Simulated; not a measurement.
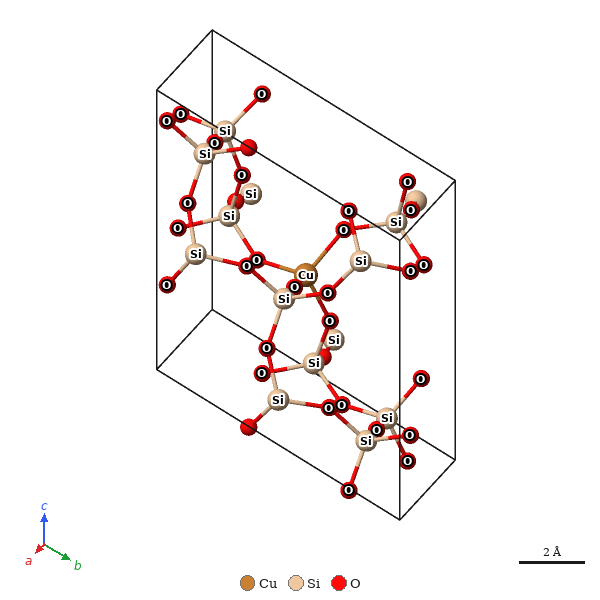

Crystal structure, ball-and-stick style, seen slightly off an axis. The outline marks the supercell. The host is SiO$_{2}$, in a cell of 36 sites, and the cell is neutral.

Q: What imperfection does the supercell contain?

A: Copper on a silicon site (a substitutional impurity). It is bonded to four O in a tetrahedral arrangement at about 1.8 Å.

Computed with DFT PBE, scalar-relativistic, plane waves, PAW. Settings: a 420 eV plane-wave basis, the zone sampled with 2×2×2 points, Gaussian smearing of 0.01 eV, collinear spins.

Q: Is the defect spin-polarised?

A: Yes, 3.0 μB in the cell.

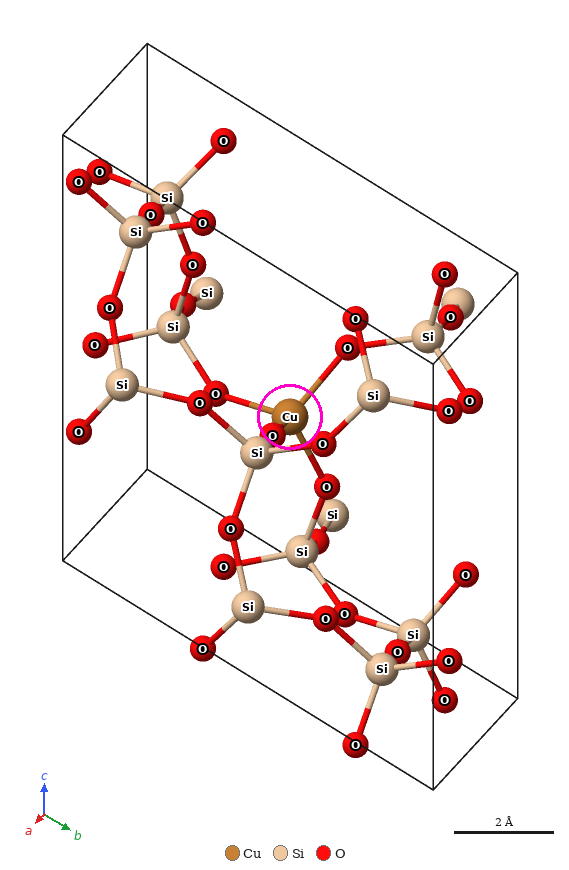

The same cell with a ring at the defect's site.

The atoms were relaxed in the host's cell with the program, DFT PBE, scalar-relativistic, plane waves, PAW.

Timing: the PBE relaxation behind this (36 atoms in its input) took 2.2 min of wall time on 4 threads of Arm Neoverse V1, with a peak memory of 2 GiB. The machine was shared, so the time is rough. The program was a development build.
